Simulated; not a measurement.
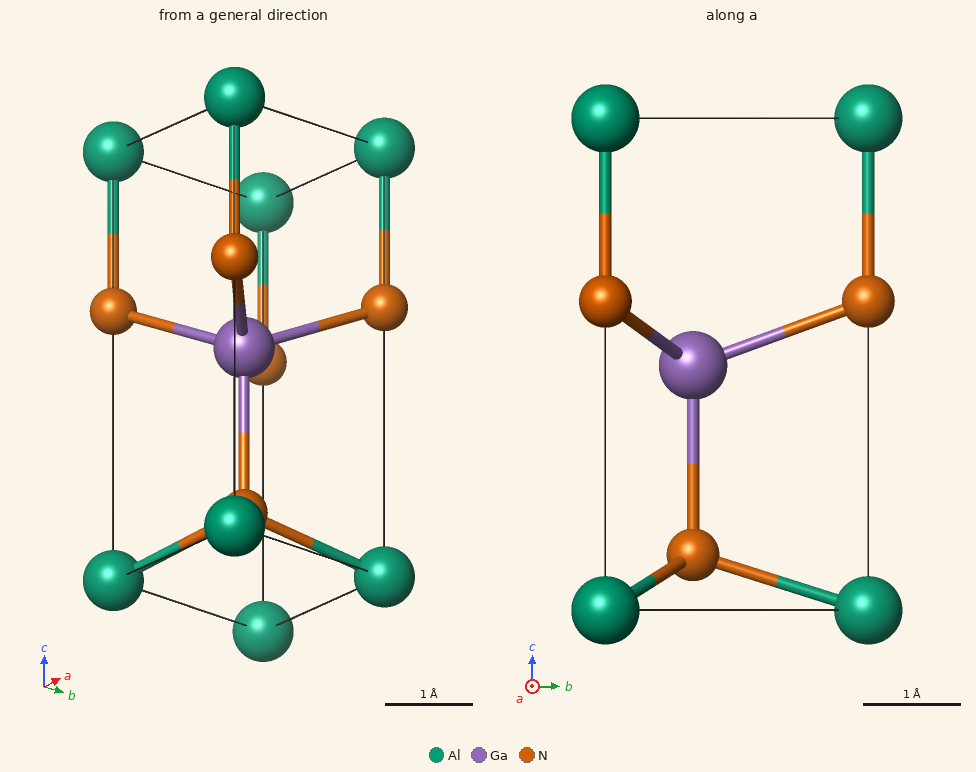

Ball-and-stick model, viewed from a general direction and along the a axis. Atoms at the boundary of the conventional unit cell (the box) are drawn once for each face, edge or corner they touch.

Cell dimensions are a = 3.14 Å, b = 3.14 Å, c = 5.09 Å, α = 90.00°, β = 90.00°, γ = 120.00°.

Contacts drawn as bonds: Al–N up to 2.39 Å, Ga–N up to 2.45 Å (cut-off distances).

### Count the atoms and give the formula.

AlGaN₂. The cell holds 1 Al, 1 Ga, 2 N, counting shared atoms by their share.

### Identify the space group.

P3m1 (No. 156), with Al on 1a, Ga on 1c, N on 1c and N on 1a.

### Give the coordination environment of Ga.

Each Ga has four N in a tetrahedral arrangement at about 1.9 Å.

### Describe the bonded network.

The bonds build a three-dimensional framework.

Origin of the cell: a structure listed in the Materials Project. Earlier steps of the study, as a rule a relaxation of our own, may have changed the cell and positions, so they can lie some per cent off the listed ones. The program was used for an electronic-structure calculation on it.

Time and hardware: a run of the r2SCAN single point behind this (4 atoms in its input) needed 7.5 s on one thread of Intel Xeon Platinum 8488C (Sapphire Rapids), with a peak memory of 0.5 GiB. The host was shared with other jobs. The program was a development build.
